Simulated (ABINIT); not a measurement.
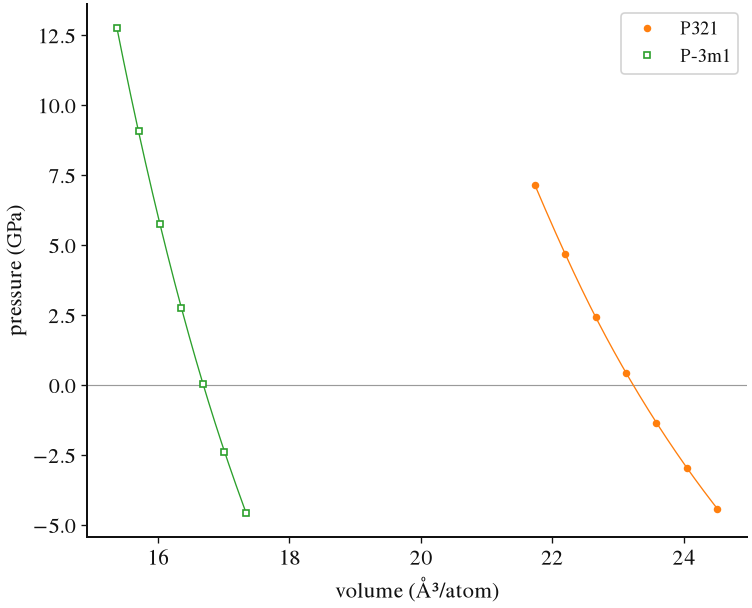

The picture above shows the pressure against volume, with one curve for each structure, for La₂O₃.

Calculation (ABINIT 10.8.3): plane-wave DFT, no spin polarisation; energies at scaled volumes of the given cell, shape and fractions fixed, counted from the fit's minimum, third-order Birch-Murnaghan fit. Level: PBE.

- occupations: Fermi–Dirac
- smearing width: 0.05 eV
- potentials: JTH PAW PBE v2.0
- wave cutoff: 625.9 eV

Settings that differ: P321: k mesh 5×5×8; P-3m1: k mesh 8×8×5.

Give the values behind the plot as a table.

P321:
```
volume (Å³/atom)  pressure (GPa)
           21.74            7.14
           22.20            4.67
           22.66            2.42
           23.12            0.43
           23.59           -1.35
           24.05           -2.96
           24.51           -4.42
```

P-3m1:
```
volume (Å³/atom)  pressure (GPa)
           15.38           12.74
           15.70            9.06
           16.03            5.74
           16.36            2.74
           16.68            0.04
           17.01           -2.38
           17.34           -4.56
```

Note: pressures at fixed basis lie under the slope of the energies; shape and atomic fractions are frozen while scaling, which makes layered, chain and framework solids too stiff.

Run times: of two timed runs behind this (PBE equation of state; inputs of 5 atoms), the shorter took 18 min of wall time and the longer 24 min, on one thread of AMD EPYC 7R43 (Zen 3) or Arm Neoverse V1. Launch command: `abinit run.abi > log 2>&1`. The hosts were shared, so the times are rough.
